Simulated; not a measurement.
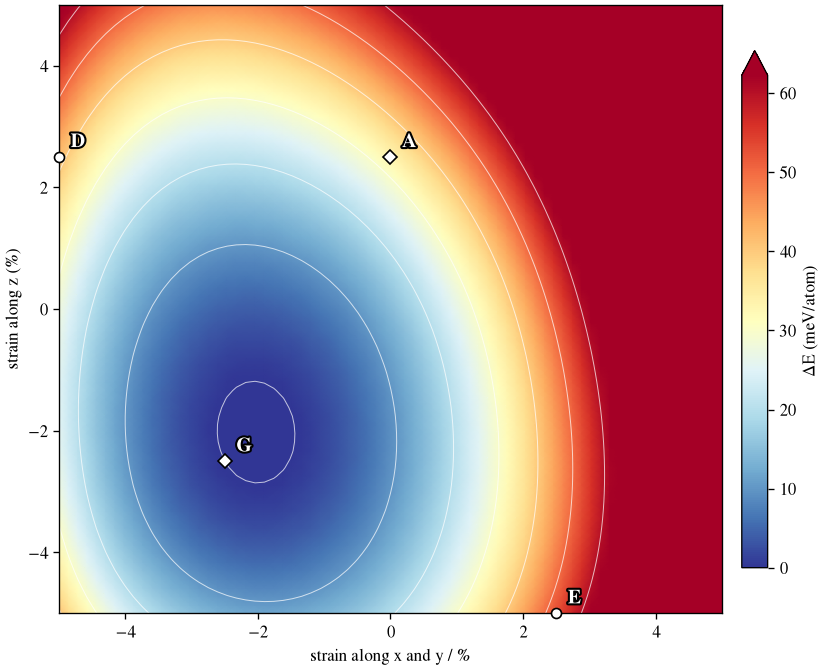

Ge (Cmmm, No. 65; 1 atom in the cell). The cell is strained homogeneously, by one strain along x and y and another along z, with fractional coordinates fixed (x along [1 0 0], z along [0 0 1] of the conventional cell). Coordinates scanned: (1) strain along x and y; (2) strain along z. Grid: 5 × 5 points. Energies are in meV/atom, from the lowest grid point. The reference cell is the one listed in the database, not relaxed at this level. Method: DFT PBEsol, scalar-relativistic, plane waves, PAW. Settings: cutoff 420 eV, k-mesh 20×20×18 in the order of the run's cell vectors, gaussian smearing 0.15 eV, no spin polarisation.

In the figure: a smooth colour map with a few white contour lines, one colour for all values above the top of the scale, lettered points. Between grid points the surface is interpolated.

> Is E the lowest point of the computed grid?

No. E lies 53 meV/atom above the lowest grid point, which is at strain along x and y = −2.5 %, strain along z = −2.5 %.

> What kind of point is each of A, G: minimum, saddle, maximum or slope?

A: on a slope; G: minimum. (In these two coordinates alone; a stationary point may lie a little off the grid point.)

> Rank the lettered points by energy, lowest first.

G (0 meV/atom), A (33 meV/atom), D (42 meV/atom), E (53 meV/atom).
